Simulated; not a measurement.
## Ti: one change and its effect

System: Ti (Cmcm, 2 atoms in the cell).
Method of the first run: DFT PBEsol, scalar-relativistic, plane waves, PAW, no spin polarisation.

The structure derives from an entry of the Crystallography Open Database. Text and figures count atoms from 1; the logs count them from 0 in places.

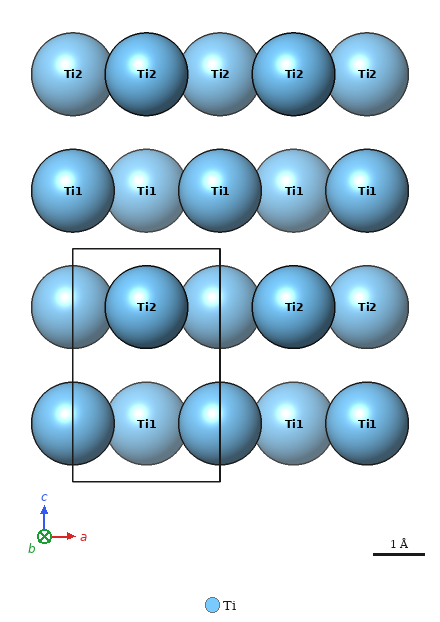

Fig. 1: The structure as given in the input (spheres-only view of the cell 2 times as large as that of the calculation, set on its symmetry axes, repeated 2 × 1 × 2, along the b axis; atoms are numbered from 1 in the order of the input). An atom can appear more than once, as a periodic image.

Input, the first run:
```yaml
crystal:
  lattice:
    - [2.9004352004, 0.0, 0.0]
    - [-1.4502176002, 2.3611395317, 0.0]
    - [0.0, 0.0, 4.5909904469]
  atoms:
    - { symbol: Ti, position: [0.3333333333, 0.6666666667, 0.25] }
    - { symbol: Ti, position: [0.6666666667, 0.3333333333, 0.75] }
basis:
  ecutwfc: 420
kpoints:
  mp_grid: { grid: [24, 24, 14] }
hamiltonian:
  xc: pbesol
scf:
  occupations: { method: gaussian, width: 0.15 }
output:
  forces: true
  stress: true
  eigenvalues: true
```

Launched with:
```bash
dft run input.yaml --threads 1 --pin off --max-ram 2560MiB --backend cpu --events-out ev --progress --plain --runs-dir out
```

Hardware: 1 thread of Intel Xeon (Granite Rapids), 32 GiB of memory available, shared host.

Output, shortened to warnings, some set-up lines, iterations and results (the first run):
```
Basis set: ecut = 420 eV, 597 PW (Γ), exchange–correlation on 40×40×64 points (8 copies of the dense FFT grid, shifted against one another)
Symmetry: 8 space group operations
k-points: 1256 of 8064
Initial density: superposition of atomic densities (neutral atoms: chi_scale 0, normalization atom), corrected by the library's trained network
[...]
SCF iter   1: F=—  HF=-4947.724989 eV  |F-HF|=—  |Δ(HF+E_count)|=         —  Δρ=7.80e-3  dr2=1.41e-2  ethr=1.77e-3  ⟨swp⟩=3.3  Hψ=78796  notcnv=0
SCF iter   2: F=—  HF=-4947.720851 eV  |F-HF|=—  |Δ(HF+E_count)|=   4.14e-3  Δρ=3.60e-3  dr2=3.06e-3  ethr=5.87e-5  ⟨swp⟩=1.3  Hψ=31632  notcnv=0
SCF iter   3: F=—  HF=-4947.719990 eV  |F-HF|=—  |Δ(HF+E_count)|=   8.61e-4  Δρ=3.15e-4  dr2=1.03e-5  ethr=1.28e-5  ⟨swp⟩=3.0  Hψ=37202  notcnv=0
SCF iter   4: F=—  HF=-4947.719970 eV  |F-HF|=—  |Δ(HF+E_count)|=   2.05e-5  Δρ=3.83e-5  dr2=1.91e-7  ethr=4.28e-8  ⟨swp⟩=2.0  Hψ=32399  notcnv=0
SCF iter   5: F=-4947.719970 eV  HF=-4947.719970 eV  |F-HF|=1.60e-8  |Δ(HF+E_count)|=   1.55e-7  Δρ=1.16e-5  dr2=2.81e-8  ethr=7.97e-10  ⟨swp⟩=2.0  Hψ=33690  notcnv=0
SCF iter   6: F=-4947.719970 eV  HF=-4947.719970 eV  |F-HF|=3.87e-10  |Δ(HF+E_count)|=   5.97e-9  Δρ=1.63e-6  dr2=4.49e-10  ethr=1.17e-10  ⟨swp⟩=2.0  Hψ=61359  notcnv=0
SCF 1 converged in 6 iterations: F = -4947.719970 eV  dr2 = 4.49e-10
SCF converged after 6 iterations
Free energy (F): -4947.719970 eV
Harris-Foulkes:  -4947.719970 eV  (|F-HF|=3.87e-10)
Internal energy: -4947.696641 eV  (E = F + TS)
E sigma→0 (E₀):  -4947.708305 eV
Entropy (-TS):   -0.023329 eV (-11.665 meV/atom)
Fermi energy:    14.860478 eV
--- Per-component energies (eV) ---
  E_band       = -273.623802
  E_kinetic    = 549.897010
  E_local      = -1517.317132  (includes V_loc(G=0)·N_el)
  E_nonlocal   = 19.294304
  E_hartree    = 631.048161
  E_xc         = -195.051328
  E_vxc        = -245.216188  (∫ρ·V_xc dr)
  E_paw        = -2045.806455  (= ΣΔE_a)
  E_vpaw       = -342.378252  (= ΣTr[D̂ρ^β])
  E_aug_tail   = 0.000237  (compensation charges beyond the density's cutoff)
  E_ewald      = -2390.040206
  E_core_change = 0.278769  (= ΣΔE_core)
  E_smearing   = -0.023329  (= −TS)
  E_closure    = 0.000000  (closes the sum)
  Σ components = -4947.719970   (vs F -4947.719970, Δ=0.00e0)
--- Forces (eV/Å), atoms counted from 1 ---
  atom   1  Ti     0.00000000    -0.16410499     0.00000000
  atom   2  Ti     0.00000000     0.16410499     0.00000000
  max |Σ_I F_I| component: 2.78e-17 eV/Å
--- Stress (GPa, compression-positive) ---
        5.098803       0.000000       0.000000
        0.000000      13.934394       0.000000
        0.000000       0.000000       5.573675
  P = ⅓ Tr σ = 8.2023 GPa (82.023 kbar)
```

The second run used a changed input.

The two runs side by side:

| quantity | the first run | the second run |
| --- | --- | --- |
| outcome | converged | converged |
| free energy per atom (eV) | −2473.8600 | −2473.8999 |
| energy per atom, smearing taken to zero (eV) | −2473.8542 | −2473.8941 |
| gap on the mesh (eV) | 0.00 | 0.00 |
| pressure (GPa) | 8.20 | −1.68 |
| volume per atom (Å³) | 15.72 | 16.97 |
| largest force (eV/Å) | 0.164 | 0.041 |
| SCF iterations | 6 | 6 |
| irreducible k-points | 1256 | 1256 |
| plane waves at Γ | 597 | 659 |
| wall time (shared host) | 16 s | 15 s |

Which change of the input explains these differences?

The change (lines with − go, lines with + come):
```diff
-    - [-1.4502176002, 2.3611395317, 0.0]
+    - [-1.4502176002, 2.5495283241, 0.0]
```

With the same functional and potentials, the second run lies 39.9 meV per atom lower. The pressure goes from 8.20 to −1.68 GPa. The largest force goes from 0.164 to 0.041 eV/Å. The volume per atom goes from 15.72 to 16.97 Å³. The number of SCF iterations is the same. The plane waves at Γ go from 597 to 659.

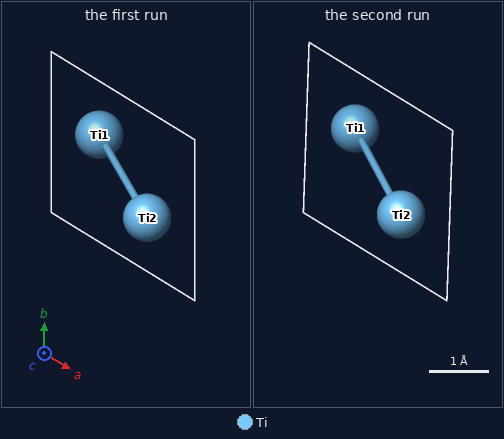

Fig. 2: The two input geometries at one scale (ball-and-stick view of the cell of the calculation, along the c axis). The atoms keep their places relative to the cell (all moves are under 0.005 Å). The drawn cell changes as follows: a stays at 2.900 Å, b 2.771 → 2.933 Å (+5.9 %), c stays at 4.591 Å, γ 121.6° → 119.6°; the volume changes by +8.0 %. Among the contacts that change: Ti1–Ti1 2.771 → 2.933 Å, Ti1–Ti2 2.783 → 2.856 Å.

Output, shortened to warnings, some set-up lines, iterations and results (the second run):
```
Basis set: ecut = 420 eV, 659 PW (Γ), exchange–correlation on 40×40×64 points (8 copies of the dense FFT grid, shifted against one another)
Symmetry: 8 space group operations
k-points: 1256 of 8064
Initial density: superposition of atomic densities (neutral atoms: chi_scale 0, normalization atom), corrected by the library's trained network
[...]
SCF iter   1: F=—  HF=-4947.806232 eV  |F-HF|=—  |Δ(HF+E_count)|=         —  Δρ=8.42e-3  dr2=1.84e-2  ethr=1.77e-3  ⟨swp⟩=3.3  Hψ=77646  notcnv=0
SCF iter   2: F=—  HF=-4947.800849 eV  |F-HF|=—  |Δ(HF+E_count)|=   5.38e-3  Δρ=3.74e-3  dr2=3.81e-3  ethr=7.66e-5  ⟨swp⟩=1.2  Hψ=31436  notcnv=0
SCF iter   3: F=—  HF=-4947.799775 eV  |F-HF|=—  |Δ(HF+E_count)|=   1.07e-3  Δρ=3.39e-4  dr2=1.21e-5  ethr=1.59e-5  ⟨swp⟩=3.0  Hψ=37208  notcnv=0
SCF iter   4: F=—  HF=-4947.799752 eV  |F-HF|=—  |Δ(HF+E_count)|=   2.35e-5  Δρ=4.01e-5  dr2=1.62e-7  ethr=5.06e-8  ⟨swp⟩=2.0  Hψ=33444  notcnv=0
SCF iter   5: F=-4947.799752 eV  HF=-4947.799752 eV  |F-HF|=1.18e-8  |Δ(HF+E_count)|=   2.80e-7  Δρ=8.41e-6  dr2=1.50e-8  ethr=6.76e-10  ⟨swp⟩=2.7  Hψ=36582  notcnv=0
SCF iter   6: F=-4947.799752 eV  HF=-4947.799752 eV  |F-HF|=3.89e-10  |Δ(HF+E_count)|=   6.74e-9  Δρ=1.42e-6  dr2=4.98e-10  ethr=6.23e-11  ⟨swp⟩=2.0  Hψ=61677  notcnv=0
SCF 1 converged in 6 iterations: F = -4947.799752 eV  dr2 = 4.98e-10
SCF converged after 6 iterations
Free energy (F): -4947.799752 eV
Harris-Foulkes:  -4947.799752 eV  (|F-HF|=3.89e-10)
Internal energy: -4947.776607 eV  (E = F + TS)
E sigma→0 (E₀):  -4947.788180 eV
Entropy (-TS):   -0.023145 eV (-11.572 meV/atom)
Fermi energy:    13.618961 eV
--- Per-component energies (eV) ---
  E_band       = -306.237437
  E_kinetic    = 545.305170
  E_local      = -1601.598049  (includes V_loc(G=0)·N_el)
  E_nonlocal   = 18.719820
  E_hartree    = 657.828825
  E_xc         = -193.605578
  E_vxc        = -243.280498  (∫ρ·V_xc dr)
  E_paw        = -2044.994099  (= ΣΔE_a)
  E_vpaw       = -341.040772  (= ΣTr[D̂ρ^β])
  E_aug_tail   = 0.000214  (compensation charges beyond the density's cutoff)
  E_ewald      = -2329.711680
  E_core_change = 0.278769  (= ΣΔE_core)
  E_smearing   = -0.023145  (= −TS)
  E_closure    = 0.000000  (closes the sum)
  Σ components = -4947.799752   (vs F -4947.799752, Δ=0.00e0)
--- Forces (eV/Å), atoms counted from 1 ---
  atom   1  Ti     0.00000000     0.04093983     0.00000000
  atom   2  Ti     0.00000000    -0.04093983     0.00000000
  max |Σ_I F_I| component: 0.00e0 eV/Å
--- Stress (GPa, compression-positive) ---
       -0.962829       0.000000       0.000000
        0.000000      -2.868492       0.000000
        0.000000       0.000000      -1.209067
  P = ⅓ Tr σ = -1.6801 GPa (-16.801 kbar)
```
